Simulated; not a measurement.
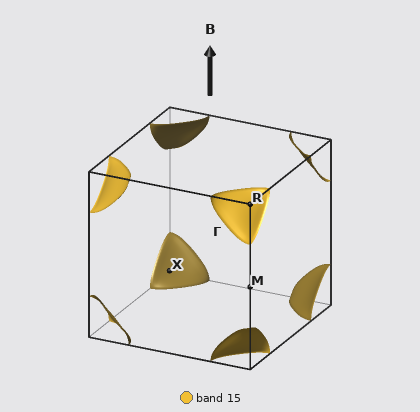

A band of GaNi (Pm-3m) with a closed pocket at the Fermi level (other bands may have more); the arrow B points along ⟨100⟩. One band is drawn. The brighter face of a sheet looks towards empty states. Conventional cell: a = 2.89 Å, b = 2.89 Å, c = 2.89 Å, α = 90.00°, β = 90.00°, γ = 90.00°.

Level of theory: DFT PBE, scalar-relativistic, plane waves, PAW; levels and slopes on a dense k mesh at the converged density. Started with collinear moments, which vanished: the result is non-magnetic and both spins have the same bands. k mesh for the levels: 34×34×34. Cell and positions as given, without relaxation (residual pressure 5 GPa).

Estimate the largest cross-section normal to ⟨100⟩, and the quantum-oscillation frequency for a field along ⟨100⟩, of the pocket of band 15 at R.

Answer. The hole pocket of band 15 at R: about 0.74 Å⁻², so F = ħA/2πe ≈ 7.8 kT; it holds 0.067 holes per cell.

Necks and pockets thinner than about two mesh steps aren't resolved, so separate pockets may in truth be joined.

The run behind this (2 atoms in its input) needed 62 s (wall time) on one thread of Arm Neoverse V1, with a peak memory of 0.74 GiB. Command: `dft run input.yaml --threads 1 --pin off --max-ram 3072MiB --backend cpu --events-out ev --progress --plain --runs-dir out`. The host was shared with other jobs. The program was a development build.
